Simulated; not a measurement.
**BeI$_{2}$: densities and their changes**

Space group Ibam.

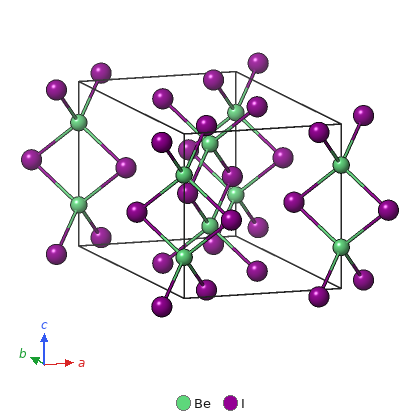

The conventional cell.

Input file:

```
crystal:
  lattice:
    - [-6.025, 0.0, 0.0]
    - [0.0, 0.0, -6.035]
    - [3.0125, -5.658, 3.0175]
  atoms:
    - { symbol: Be, position: [0.0, 0.75, 0.0] }
    - { symbol: Be, position: [0.0, 0.25, 0.0] }
    - { symbol: I, position: [0.66058, 0.88189, 0.76378] }
    - { symbol: I, position: [0.33942, 0.11811, 0.23622] }
    - { symbol: I, position: [0.8968, 0.61811, 0.23622] }
    - { symbol: I, position: [0.1032, 0.38189, 0.76378] }
basis:
  ecutwfc: 420
  fft_grid_basis: typed
kpoints:
  mp_grid: { grid: [6, 6, 6] }
hamiltonian:
  xc: pbe
  pseudopotentials: { kind: paw }
scf:
  occupations: { method: gaussian, width: 0.05 }
output:
  forces: true
  stress: true
  eigenvalues: true
  bader: true
  write_density: true
  volumetric_format: npy
  elf: true
```

Command:

```sh
dft run input.yaml --threads 2 --pin off --max-ram 4096MiB --backend cpu --events-out ev --progress --plain --runs-dir out
```

The picture shows the conventional cell (a = 6.03 Å, b = 11.32 Å, c = 6.04 Å, α = 90.00°, β = 90.00°, γ = 90.00°).

Computed with DFT PBE, scalar-relativistic, plane waves, PAW.

Core electrons are frozen (PAW), so the maps are meaningful between the atoms, not at the nuclei.

Part 1: Bonding charge

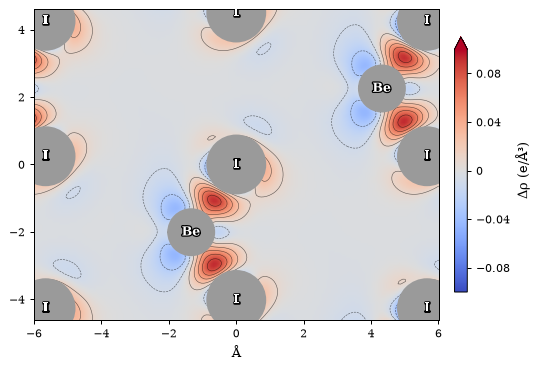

Bonding charge density, ρ(crystal) − Σ ρ(neutral atoms): a map on the (101) plane of the conventional cell, with grey discs over the atomic cores. Cores are masked to 0.7 Å (Be) and 0.9 Å (I).

Q: Describe the bonding charge.

A: Be–I (2.42 Å): Δρ is +0.09 e/Å³ at the midpoint, where it peaks: bond charge of a polar bond.
Over the whole cell, outside the masked cores, the largest gain, 0.09 e/Å³, lies 1.1 Å from a beryllium nucleus and 1.3 Å from an iodine one, and the largest loss, 0.05 e/Å³, lies 0.9 Å from a beryllium nucleus.
The rearranged charge, half the integral of |Δρ|, is about 0.15 e an atom.
Bader charges: Be +1.56 and I −0.78 e.

Part 2: States by energy

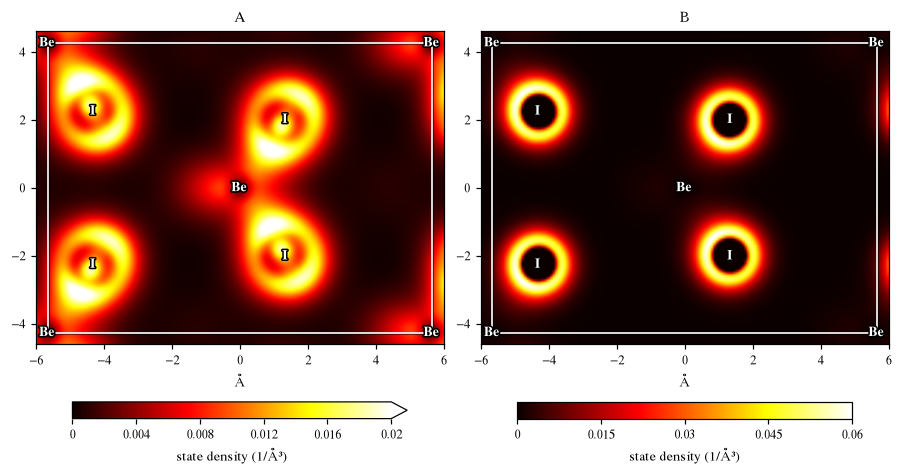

BeI$_{2}$: densities of the states in two energy windows, on the (101) plane of the conventional cell.

Q: The windows, about the valence-band maximum, are −12.4 to −11.2 eV and −2.7 to −1.4 eV. Which panel shows which?

A: Panel A: −2.7 to −1.4 eV, the middle third of the upper valence band, mainly I 5p (over 95 %).
Panel B: −12.4 to −11.2 eV, a separate group of bands, mainly I 5s (95 %).
The characters are Löwdin shares on a minimal set of atomic orbitals.

Part 3: Moving an atom

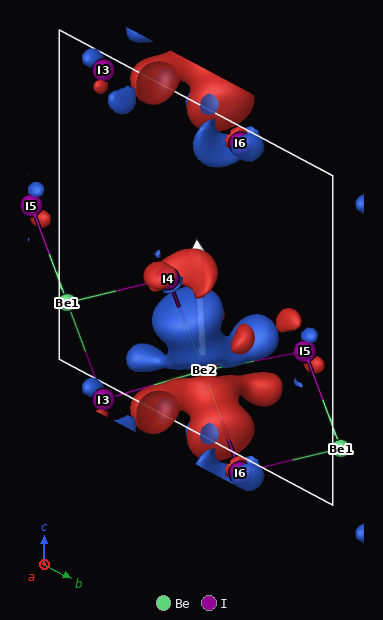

Be2 was moved by 0.10 Å along [1 0 2] in the axes of the cell drawn (arrow, not to scale). Change of the density less the rigid motion of the neutral atom's own density: blue surfaces at +0.003 and red ones at −0.003 e/Å³, in the cell of the calculation (origin moved) seen along the a axis.

Q: Describe the electronic response.

A: About 0.08 e is rearranged in the cell. Outside the cores the largest gain lies at the edge of the masked core of Be, and the largest loss lies there too, on other sides.

Q: How much does the computed force on the atom change?

A: The force on it changes by 0.57 eV/Å along the move, against it: a stiffness of about 5.7 eV/Å² for this sublattice shift.

Part 4: Change of volume

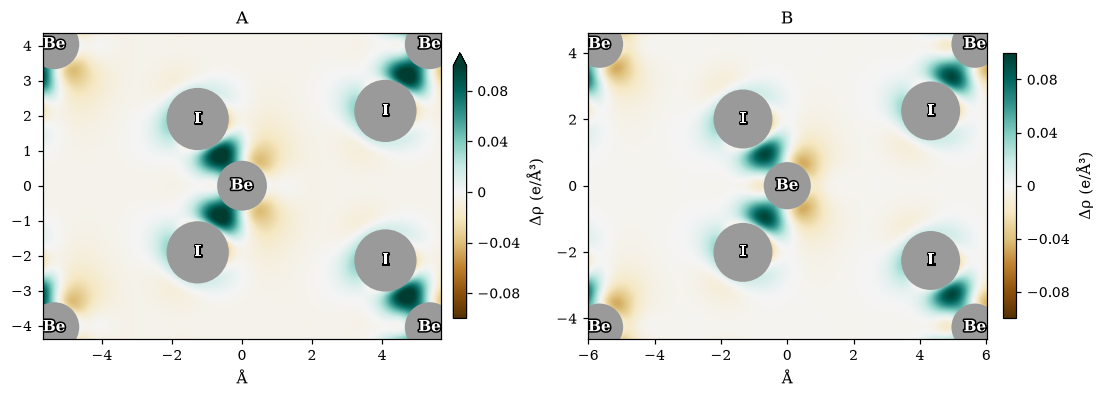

BeI$_{2}$: deformation density on the (101) plane of the conventional cell at two volumes, with the same fractional coordinates and one colour scale. Grey discs cover the cores.

Q: Which panel is the larger cell, by how much, and what changes?

A: B is the larger cell: A has 85 % of the volume of B.
- From B to A, Be–I goes from 2.42 to 2.29 Å, and Δρ at its midpoint from +0.09 to +0.11 e/Å³.
- The pressure is 1.0 GPa in B and 8.1 GPa in A.
- Bader charges in B: Be +1.56 and I −0.78 e; in A: Be +1.57 and I −0.78 e.
- The rearranged charge is 0.15 e an atom in B and 0.15 e in A.
- The scaled cell isn't relaxed: forces reach 1.5 eV/Å.

Part 5: Putting it together

Charge passes from Be (Pauling electronegativity 1.57) to I (2.66), the direction that the scale predicts; the Bader charges fall short of whole formal charges, as they usually do. The two pressures give a mean stiffness −ΔP/Δln V of about 44 GPa over this range, with the atoms held at their fractional positions.

Timing: 4 timed runs behind this (inputs of 6 atoms) took 22 s to 1.7 min of wall time each, on 2 threads of Arm Neoverse N1. The hosts were shared, so the times are rough. The program was a development build.
